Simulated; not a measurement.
**FeS$_{2}$: field-gradient calculation (part 1 of 2)**

System: FeS$_{2}$ (Pa-3, 12 atoms in the cell).
Method: DFT, PBE, plane waves, PAW, spin-polarised.

The structure derives from an entry of the Crystallography Open Database. Figures and captions count atoms from 1; the log counts them from 0 in places.

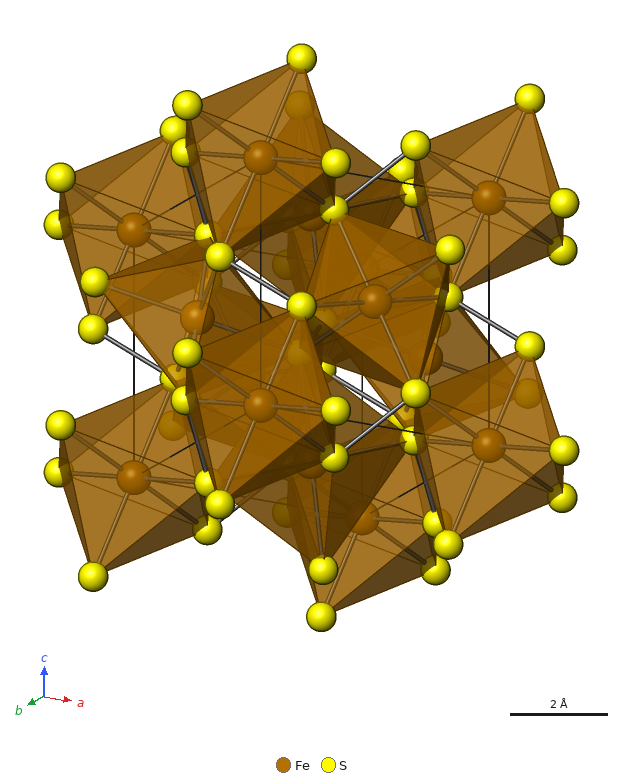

*The structure as given in the input (polyhedral view of the cell of the calculation, seen at an oblique angle; polyhedra are completed across the faces of the cell).*

## Input file
```yaml
crystal:
  lattice:
    - [5.4178, 0.0, 0.0]
    - [0.0, 5.4178, 0.0]
    - [0.0, 0.0, 5.4178]
  atoms:
    - { symbol: Fe, position: [0.0, 0.0, 0.0], spin: 3.0 }
    - { symbol: Fe, position: [0.5, 0.0, 0.5], spin: 3.0 }
    - { symbol: Fe, position: [0.5, 0.5, 0.0], spin: 3.0 }
    - { symbol: Fe, position: [0.0, 0.5, 0.5], spin: 3.0 }
    - { symbol: S, position: [0.38482, 0.38482, 0.38482] }
    - { symbol: S, position: [0.11518, 0.61518, 0.88482] }
    - { symbol: S, position: [0.88482, 0.11518, 0.61518] }
    - { symbol: S, position: [0.61518, 0.88482, 0.11518] }
    - { symbol: S, position: [0.61518, 0.61518, 0.61518] }
    - { symbol: S, position: [0.88482, 0.38482, 0.11518] }
    - { symbol: S, position: [0.11518, 0.88482, 0.38482] }
    - { symbol: S, position: [0.38482, 0.11518, 0.88482] }
magnetization:
  spin_polarized: true
kpoints:
  mp_grid: { grid: [8, 8, 8] }
scf:
  occupations: { method: cold, width: 0.05 }
hamiltonian:
  xc: pbe
  pseudopotentials: { kind: paw }
output:
  forces: true
  stress: true
  populations: true
  efg:
    quadrupole_moments_barn: { Fe: 0.16, S: -0.0694 }
    contact_densities: true
basis:
  xc_grid: 1
```

Run on 4 threads of Arm Neoverse V1, 24 GiB of memory available, shared host.

Run as:
```bash
dft run input.yaml --threads 4 --pin off --max-ram 10240MiB --backend cpu --events-out ev --progress --plain --runs-dir out
```

## Output
```
Engine: dft, aarch64-unknown-linux-gnu
Pseudopotentials: kind: paw
Pseudopotential: Fe, paw, valence charge 16, recommended cutoff 420 eV (normal), Fe.paw
Pseudopotential: S, paw, valence charge 6, recommended cutoff 420 eV (normal), S.paw
Functional definition: PBE
  parameter kappa = 0.804
  parameter beta = 0.06672455060314922
  exchange = pbe_x(kappa = kappa, mu = beta*pi^2/3)
  correlation = pbe_c(beta = beta)
Crystal: 12 atoms, lattice volume = 159.026 Å³
Basis set: ecut = 420 eV, 3071 PW (Γ)
Bands: 75, of which v1, the nominal top of the filled ones, is band 56 counted from 1 (55 counted from 0)
Symmetry: 24 space group operations
Space group: Pa-3 (ITA 205), of the structure as read, at distance tolerance 5.4e-5 Å
Magnetic group: BNS 205.33 (UNI 1535), of the structure as read, at distance tolerance 5.4e-5 Å
k-points: 45 of 512
Non-local potential: Fe, projectors of the file, l = 0: 3, l = 1: 2, l = 2: 3, l = 3: 1
Non-local potential: S, projectors of the file, l = 0: 2, l = 1: 2, l = 2: 2
PAW form: soft (Blöchl's): semilocal exchange-correlation on the pseudo side does not see the compensation charge
PAW one-centre angular grid: Fe, 590 points (default); XC on 64 Gauss nodes
PAW one-centre angular grid: S, 110 points (default); XC on 64 Gauss nodes
Initial density: superposition of atomic densities (chi_scale 0.1, normalization cell, long waves kept (reshape's long-wave potential 0.00 eV rms))
Starting moments: Σ|m| = 12 μB on 4 of 12 sites
Initial wavefunctions: pseudopotential atomic-orbital guess
Functional: x = pbe(κ = 0.804, μ = 0.2195149727645171), c = pbe(β = 0.06672455060314922)
SCF iter   1: F=—  HF=-25143.827508 eV  |F-HF|=—  |Δ(HF+E_count)|=         —  Δρ=1.74e-1 (↑1.74e-1 ↓1.68e-1)  dr2=5.39e0  dr2_m=4.03e1  M=0.002 μB ∫|m|=1.450 μB  β_m=0.30  ethr=3.10e-3  ⟨swp⟩=6.4  Hψ=26342  notcnv=0  defer=39
Mixer restart at iter 1: flushing history
preconditioner: auto → Kerker (q_TF=auto, 2.573 Å⁻¹)  [metal: Δε(μ)=0.043 eV  Ē_g=9.269 eV  σ=0.050 eV  W_gap=0.39  n_scr=32 (ndim 8)  ℏωp=26.3 eV  f_vac=0.000  D(μ)=0.13/eV (n_scr^D=0)]
spin=Collinear: Kerker preconditioning applied to the charge; magnetization (m = ρ↑ − ρ↓) channel mixes plain (no charge-response kernel on spin).
SCF iter   2: F=—  HF=-25142.931630 eV  |F-HF|=—  |Δ(HF+E_count)|=   8.96e-1  Δρ=1.26e-1 (↑1.17e-1 ↓1.26e-1)  dr2=4.78e0  dr2_m=2.02e1  M=0.000 μB ∫|m|=1.342 μB  β_m=0.65  ethr=3.10e-3  ⟨swp⟩=1.5  Hψ=8187  notcnv=0  defer=506
preconditioner: auto → Resta (q_TF=auto, 2.573 Å⁻¹)  ε∞=9.1  [insulator: Δε(μ)=0.281 eV  Ē_g=9.240 eV  σ=0.050 eV  W_gap=1.00  n_scr=32 (ndim 8)  ℏωp=26.3 eV  f_vac=0.000  D(μ)=0.00/eV (n_scr^D=0)  ε∞_Penn≈9.1]
spin=Collinear: Resta preconditioning applied to the charge; magnetization (m = ρ↑ − ρ↓) channel mixes plain (no charge-response kernel on spin).
SCF iter   3: F=—  HF=-25145.207845 eV  |F-HF|=—  |Δ(HF+E_count)|=    2.28e0  Δρ=3.52e-2 (↑3.52e-2 ↓2.05e-2)  dr2=2.53e0  dr2_m=9.32e-2  M=0.000 μB ∫|m|=0.343 μB  β_m=0.53  ethr=3.10e-3  ⟨swp⟩=3.0  Hψ=12632  notcnv=0  defer=995
SCF iter   4: F=—  HF=-25144.720682 eV  |F-HF|=—  |Δ(HF+E_count)|=   4.87e-1  Δρ=7.10e-3 (↑5.16e-3 ↓7.10e-3)  dr2=3.20e-1  dr2_m=1.80e-2  M=0.000 μB ∫|m|=0.215 μB  β_m=0.63  ethr=2.26e-3  ⟨swp⟩=3.8  Hψ=13643  notcnv=0  defer=956
SCF iter   5: F=—  HF=-25144.630000 eV  |F-HF|=—  |Δ(HF+E_count)|=   9.07e-2  Δρ=5.09e-3 (↑3.79e-3 ↓5.09e-3)  dr2=8.04e-2  dr2_m=1.61e-3  M=0.000 μB ∫|m|=0.032 μB  β_m=0.81  ethr=2.86e-4  ⟨swp⟩=2.3  Hψ=9187  notcnv=0  defer=956
SCF iter   6: F=—  HF=-25144.681055 eV  |F-HF|=—  |Δ(HF+E_count)|=   5.11e-2  Δρ=3.71e-3 (↑3.49e-3 ↓3.71e-3)  dr2=6.48e-2  dr2_m=6.88e-5  M=0.000 μB ∫|m|=0.011 μB  β_m=0.91  ethr=7.17e-5  ⟨swp⟩=2.2  Hψ=8646  notcnv=0  defer=940
SCF iter   7: F=—  HF=-25144.682994 eV  |F-HF|=—  |Δ(HF+E_count)|=   1.94e-3  Δρ=1.63e-4 (↑1.63e-4 ↓1.38e-4)  dr2=1.18e-4  dr2_m=3.19e-6  M=0.000 μB ∫|m|=0.004 μB  β_m=0.95  ethr=5.79e-5  ⟨swp⟩=2.4  Hψ=10195  notcnv=0  defer=940
SCF iter   8: F=—  HF=-25144.683108 eV  |F-HF|=—  |Δ(HF+E_count)|=   1.14e-4  Δρ=9.51e-5 (↑6.19e-5 ↓9.51e-5)  dr2=3.52e-5  dr2_m=5.92e-7  M=0.000 μB ∫|m|=0.000 μB  β_m=0.98  ethr=1.05e-7  ⟨swp⟩=2.0  Hψ=11790  notcnv=0  defer=940
SCF iter   9: F=—  HF=-25144.683113 eV  |F-HF|=—  |Δ(HF+E_count)|=         —  Δρ=1.83e-5 (↑1.83e-5 ↓1.56e-5)  dr2=2.45e-6  dr2_m=3.97e-9  M=0.000 μB ∫|m|=0.000 μB  β_m=0.98  ethr=3.14e-8  ⟨swp⟩=2.4  Hψ=9359  notcnv=0  defer=940
Mixer restart at iter 9: flushing history
iteration 9: the input's own smearing fills from here on; a Gaussian of 0.05 eV has filled iterations ahead of it
SCF iter  10: F=—  HF=-25144.683117 eV  |F-HF|=—  |Δ(HF+E_count)|=   3.58e-6  S|Δr|=    0.00e0  Δρ=7.96e-5 (↑7.88e-5 ↓7.96e-5)  dr2=3.60e-5  dr2_m=2.55e-10  M=0.000 μB ∫|m|=0.000 μB  β_m=0.98  ethr=2.18e-9  ⟨swp⟩=2.0  Hψ=10490  notcnv=0  defer=940
SCF iter  11: F=—  HF=-25144.683113 eV  |F-HF|=—  |Δ(HF+E_count)|=   3.76e-6  S|Δr|=    0.00e0  Δρ=1.93e-6 (↑1.68e-6 ↓1.93e-6)  dr2=1.91e-8  dr2_m=1.29e-10  M=0.000 μB ∫|m|=0.000 μB  β_m=0.99  ethr=8.93e-11  ⟨swp⟩=10.1  Hψ=38836  notcnv=0
SCF iter  12: F=-25144.683113 eV  HF=-25144.683113 eV  |F-HF|=2.98e-8  |Δ(HF+E_count)|=   1.11e-8  S|Δr|=    0.00e0  Δρ=2.59e-6 (↑2.39e-6 ↓2.59e-6)  dr2=3.02e-8  dr2_m=1.79e-11  M=0.000 μB ∫|m|=0.000 μB  ethr=1.71e-11  ⟨swp⟩=3.1  Hψ=17372  notcnv=0
SCF 1 converged in 12 iterations: F = -25144.683113 eV  dr2 = 3.02e-8
  greatest PAW one-centre occupation: 1.000 electrons in one spin orbital (limit 2), on the Fe atom at site 3 (counted from 0), in its partial waves of l = 0
```

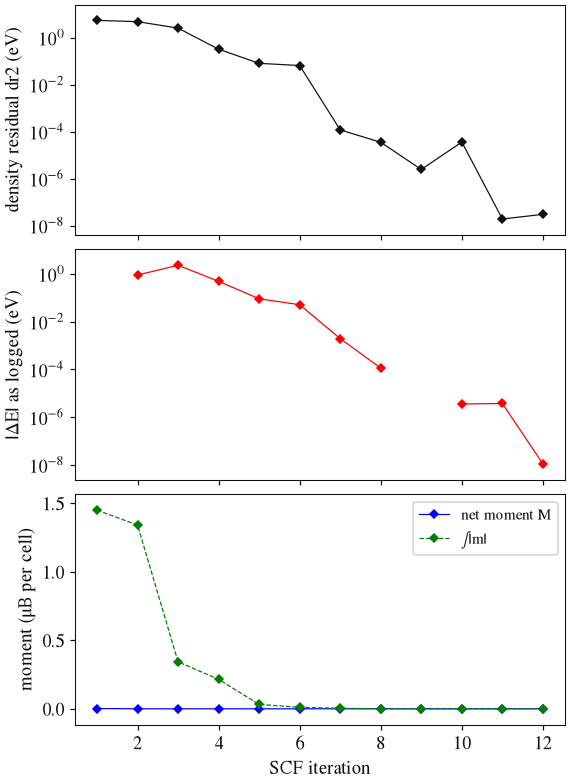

*Convergence of the self-consistent field: density residual dr2, size of the energy change and magnetic moment against the SCF iteration.*

The residual comes down, with one marked jump up, by a factor of about 15, at step 10. The net moment stays at 0.0 μB per cell, and ∫|m| falls to zero.

```
WARN: the starting moments were not kept: the SCF closed with an absolute magnetisation of 7.8e-6 μB, where they sum to 12 μB in size (4 sites). That is at most 0.1 of that sum. Measured as dr2_m measures the in/out step, that magnetisation stands 8.1e-12 eV from none, at or under the dr2_threshold of 1.0e-7 eV: it is no larger than a step whose dr2_m would equal this threshold. The system may hold no moment; this SCF shows only that its start led to no more than that. To try another start: raise the starting moments (crystal.atoms[].spin, magnetization.per_species, magnetization.initial_magnetization, or on a non-collinear deck that types none of these the spinor_matrix: blocks that start its atoms; where the total moment is fixed, keep their sum and leave initial_magnetization as it is; typed ones take the place of any that the run laid by itself, positive ones on a crystal's lanthanoids without a Hubbard term where scf.initial_density.shell_occupations: [] is typed) or, if the notice of its spin-set hold's release reads "site moments contracting" or "site moments show no strong build", lengthen the hold (scf.mixing.spin_hold: { on: { confirm: 4 } }). Each may lead to a state that holds a moment. A second SCF, from the converged charge density, with the starting moments and any scf.initial_density.shell_occupations laid on it anew, would have followed, and was not run: the deck does not ask for one (magnetization.retry_lost_moments is false, the default). To let it run, set magnetization.retry_lost_moments: true and run the deck again, where that key's refused combinations let it; where memory then withholds it, that run's warning says so.
this state was not tested for a lower state beside it, because cold or Methfessel-Paxton smearing, or corrected tetrahedra, fill the levels in a way that the test cannot read (fill_not_monotonic; see scf.lower_state_search)
SCF converged after 12 iterations
Magnetization: 0.0000 μB (56.0000 up, 56.0000 down)
Absolute magnetization: 0.0000 μB (∫|ρ↑−ρ↓|, with the PAW one-centre terms)
Spin contamination: 0.0000 ħ² per cell (⟨S²⟩ above its minimum at these occupations)
Per-site moments (μB) at R_I (Å): [(-9.610475475123094e-7, 0.9338842256065837), (-9.610475475150968e-7, 0.9338842256065837), (-9.61047547520123e-7, 0.9338842256065837), (-9.610475474880451e-7, 0.9338842256065837), (2.915020363988863e-7, 0.891691483962766), (2.915020364045695e-7, 0.8916914839627664), (2.915020364503504e-7, 0.8916914839627664), (2.915020364475496e-7, 0.8916914839627664), (2.915020363874002e-7, 0.891691483962766), (2.91502036390286e-7, 0.8916914839627664), (2.9150203643577093e-7, 0.8916914839627664), (2.9150203642509615e-7, 0.8916914839627664)]
Free energy (F): -25144.683113 eV
Harris-Foulkes:  -25144.683113 eV  (|F-HF|=2.98e-8)
Internal energy: -25144.683113 eV  (E = F + TS)
E sigma→0 (E₀):  -25144.683113 eV
Fermi energy:    13.052835 eV
Step filling:    the computed levels leave a gap of 0.5989 eV = 12.0 smearing widths at the electron count; against every level under it full and every level over it empty, smearing changes F+E_penalty+E_count by -1.28e-18 meV and its σ→0 estimate by -6.82e-17 meV
--- Per-component energies (eV) ---
  E_band       = -928.156187
  E_kinetic    = 2291.148757
  E_local      = -11957.078269  (includes V_loc(G=0)·N_el)
  E_nonlocal   = 1083.222044
  E_hartree    = 5099.163849
  E_xc         = -1259.958947
  E_vxc        = -1323.500449  (∫ρ·V_xc dr)
  E_paw        = -10258.383913  (= ΣΔE_a)
  E_vpaw       = -1220.302321  (= ΣTr[D̂ρ^β])
  E_aug_tail   = 0.003462  (compensation charges beyond the density's cutoff)
  E_ewald      = -10142.800096
  E_smearing   = 0.000000  (= −TS)
  E_closure    = 0.000000  (closes the sum)
  Σ components = -25144.683113   (vs F -25144.683113, Δ=0.00e0)
```

Timing: the run behind this (12 atoms in its input) took 40 s of wall time on 4 threads of Arm Neoverse V1. The machine was shared with other jobs. The program was a development build.
